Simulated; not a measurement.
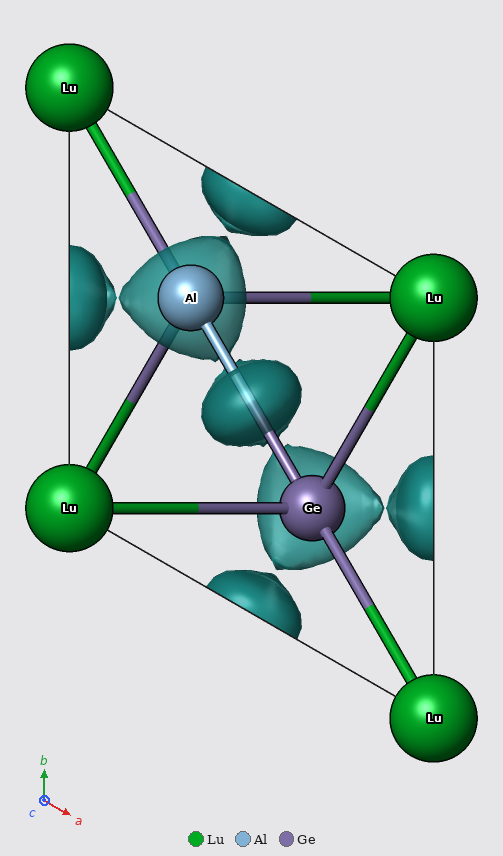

Figure 1: LuAl$_{2}$Ge$_{2}$. Density of the crystal less the densities of its Al sublattice and of the rest (Lu and Ge), each computed alone with the atoms in place (the rest with spin, the Al sublattice without): teal surfaces at +0.05, none at −0.05 e/Å³, in the conventional cell seen along the c axis (the regions close to the nuclei are left out). Cores are masked to 1.0 Å (Lu), 0.8 Å (Al) and 0.8 Å (Ge).

Space group P-3m1; the calculation finds a residual pressure of about 2 GPa at this fixed cell.

Method: DFT PBE, scalar-relativistic, plane waves, PAW.

Core electrons are frozen (PAW), so the fields are smoothed inside the atomic spheres.

> Which way does charge flow, and where does it go?

Over the whole cell, outside the masked cores, the largest gain, 0.09 e/Å³, lies 1.3 Å from a germanium nucleus and 1.3 Å from an aluminium one, and the largest loss lies at the edge of the masked core of Al. About 0.4 e is rearranged for each Al atom. By Bader's partition Al carries +1.63 e, so it gives electrons to the rest. Among metals such charges hang on how the charge between the atoms is shared out.

> How much energy binds the Al sublattice to the rest, with both frozen?

E(crystal) − E(Al sublattice) − E(rest) is −3.2 eV for each Al atom (negative: bound). The references are the frozen sublattices, not the elements, so this isn't a formation energy. A moment in a sublattice run without spin would make it less negative.

Timing: 3 timed runs behind this (inputs of 2 to 5 atoms) needed 13 to 57 s of wall time each, on 2 threads of Arm Neoverse N1. Launch command: `dft run input.yaml --threads 2 --pin off --max-ram 4096MiB --backend cpu --events-out ev --progress --plain --runs-dir out`. The hosts were shared, so the times are rough. The program was a development build.
